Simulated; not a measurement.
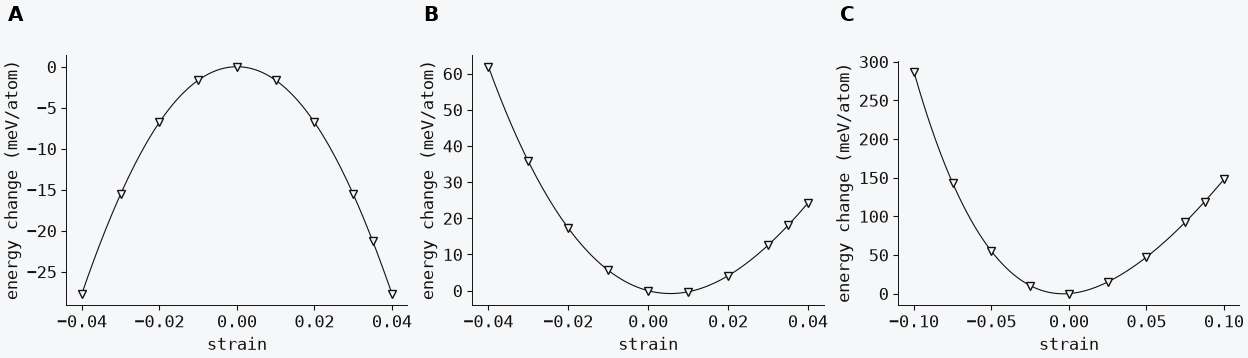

Each panel shows the energy change against strain for one of these solids: Al, P6_3/mmc (No. 194), 16.7 Å³/atom, strain pattern [1, 1, 0, 0, 0, 0]; Ta, Fm-3m (No. 225), 18.2 Å³/atom, strain pattern [1, -1, 0, 0, 0, 0]; TaN, Fm-3m (No. 225), 10.3 Å³/atom, strain pattern [1, 0, 0, 0, 0, 0].

Calculation: homogeneous strain of a crystal along one Voigt pattern with engineering shear, fractional coordinates fixed, by plane-wave density functional theory with PAW datasets, free energies less that of the undisturbed cell, pressure positive in compression; scalar-relativistic. Level: PBEsol, no spin polarisation.

### Match the panels to the solids.

A is Ta (energy change from −27.66 meV/atom to 0.00 meV/atom); B is TaN (energy change from −0.31 meV/atom to 61.90 meV/atom); C is Al (energy change from 0 meV/atom to 287 meV/atom).

For Al, limits of the calculation: reference crystal is not relaxed.

For TaN, limits of the calculation: reference crystal is not relaxed.

Run times: 26 of the runs behind this (PBEsol single point) took 2.4 to 66 s of wall time each (median 18 s), on 1 to 2 threads of various AMD EPYC and Intel Xeon processors. The hosts were shared, and the program was a development build.
